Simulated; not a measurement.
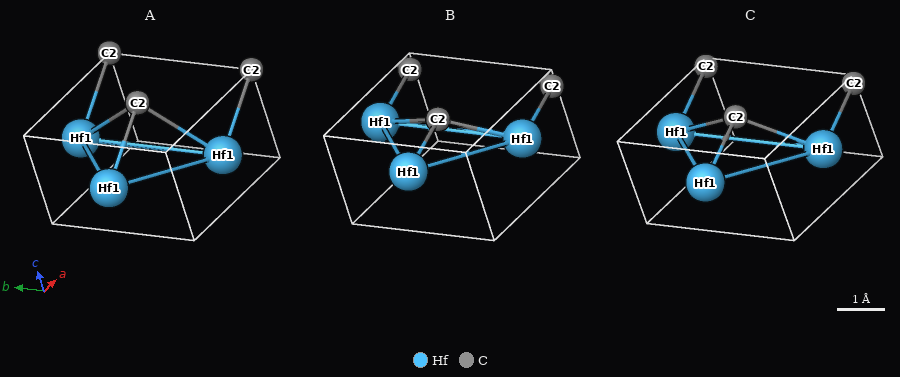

3 geometries from one relaxation of a crystal of HfC (set up in P1), in shuffled order. Style: ball-and-stick. Shown: the conventional cell (2 times the calculation's cell), from a free direction. Lengths and directions refer to the drawn axes.

Case: all C atoms moved 0.8 Å in one direction; relaxed back.

Theory: DFT LDA, scalar-relativistic, plane waves, PAW. Set-up: plane-wave cutoff 420 eV; k-point mesh 12 × 12 × 12; occupations gaussian; smearing width 0.15 eV; no spin polarisation; cell and atoms relaxed; force threshold 0.01 eV/Å; at most 80 steps.

**Put them in the order of the run, from the start to the converged end.**

B, C, A. They are steps 0, 1, 6, at +1310 meV per atom, +378 meV per atom relative to the last. The largest moves, 0.40 Å, are those of Hf1 and C2. C2 goes roughly along [1 0 3]. Largest moves by element: C 0.40 Å, Hf 0.40 Å. The cell stays as it was. Near-neighbour distances that change, for instance: Hf1–C2 2.864 → 2.287 Å, Hf1–C2 (another image) 2.751 → 2.287 Å, Hf1–C2 (another image) 1.880 → 2.287 Å, Hf1–C2 (another image) 1.903 → 2.287 Å. New near contacts form: Hf1–C2 (2.75 → 2.29 Å). Bond angles that change, for instance: Hf1–C2–Hf1 147.8° → 180.0°, Hf1–C2–Hf1 117.4° → 90.0°, Hf1–C2–Hf1 69.0° → 90.0°. The space group (tolerance 0.01 Å) goes from P1 (No. 1) to Fm-3m (No. 225). After 5 accepted moves (6 points after the start) the energy has fallen by 1310 meV per atom. Largest force component: 4.7 eV/Å at the start, 0.0001 eV/Å at the end. The pressure goes from 51.35 to −0.04 GPa. At 1 point the geometry stayed and the basis and grid were re-selected for the new cell (energy shift of less than 0.05 meV per atom at most each time). Cost: 3.2 min on 1 thread of Intel(R) Xeon(R) 6975P-C (Granite Rapids), with other jobs on the host, peak memory 0.77 GiB.
